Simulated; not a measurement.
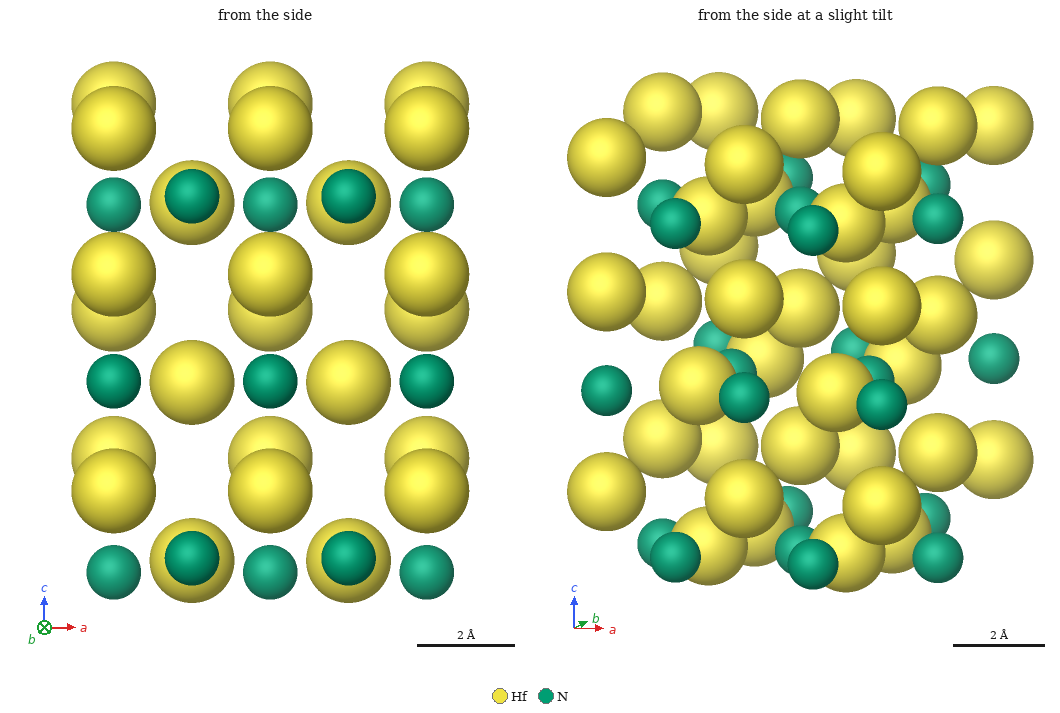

A spheres-only picture of a periodic slab, seen from the side and from the side at a slight tilt. The surface normal points up in side views; the vacuum is left out. 2×1 cells are drawn in the plane, with atoms at the edges repeated.

The cell holds 12 Hf, 6 N. The slab was cut from bulk Hf2N (P4_2/mnm).

Read the thickness off the scale bar.

About 10 Å from the lowest to the highest atom.

Along which plane was the crystal cut?

(1 1 0).

The calculation used DFT PBEsol, scalar-relativistic, plane waves, PAW, with a 420 eV plane-wave basis, k-grid 11×5×1, Gaussian smearing of 0.1 eV, no spin polarisation.

What is the work function on either side?

3.43 eV at the top and 2.85 eV at the bottom.

The structure comes from a structure based on an entry of the Materials Project, from which, or from its relaxed cell, a slab was cut. The atoms were relaxed in a fixed cell with DFT PBEsol, scalar-relativistic, plane waves, PAW.

A run of the PBEsol relaxation behind this (18 atoms in its input) took 11 min (wall time) on 4 threads of Arm Neoverse V1, with a peak memory of 3.4 GiB. The host was shared with other jobs. The program was a development build.
